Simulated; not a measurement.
Consider Cu.

Input file:

```
crystal:
  lattice:
    - [2.4823658959, 0.0, 0.0]
    - [-1.2411829479, 2.1497919273, 0.0]
    - [0.0, 0.0, 4.0286174227]
  atoms:
    - { symbol: Cu, position: [0.6666666667, 0.3333333333, 0.75] }
    - { symbol: Cu, position: [0.3333333333, 0.6666666667, 0.25] }
hamiltonian:
  xc: pbe0
  pseudopotentials: { kind: paw }
kpoints:
  mp_grid: { grid: [8, 8, 4] }
scf:
  occupations: { method: fermi_dirac, width: 0.05 }
output:
  forces: true
  stress: true
  eigenvalues: true
  write_density: true
  write_potential: true
  elf: true
  volumetric_format: npy
```

Below, planes, directions and counts refer to the conventional cell (a = 2.48 Å, b = 2.48 Å, c = 4.03 Å, α = 90.00°, β = 90.00°, γ = 120.00°).

Space group P6₃/mmc; a structure from a database of computed crystals, not necessarily the ambient phase; computed pressure about 18 GPa in this cell.

Level of theory: Kohn-Sham DFT of a periodic cell, PBE0, built-in PAW.

Predict the valence pseudo-density and electron localisation function between the atoms.

Cu–Cu (2.47 Å): the density is about 0.3 e/Å³ at the midpoint; the ELF is about 0.20 at the midpoint; no shared electron pair shows on this line.

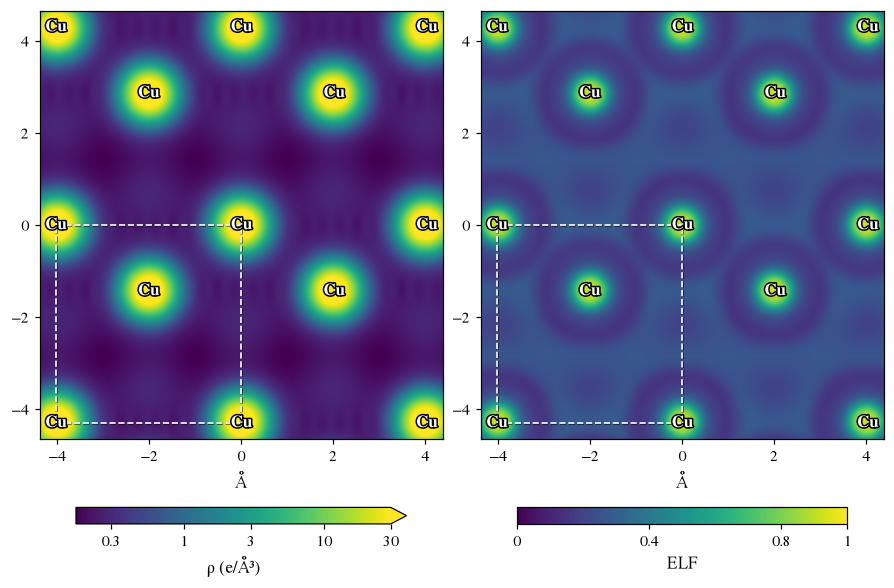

Computed valence pseudo-density and electron localisation function on the (110) plane of the conventional cell, in this order. 

Core electrons are frozen (PAW), and the valence fields are smoothed inside the atomic spheres.

Timing: the PBE0 single point behind this (2 atoms in its input) needed 26 s on one NVIDIA H100 GPU, with 2 threads of AMD EPYC 7R13 (Zen 3). The host was shared, and the program was a development build.
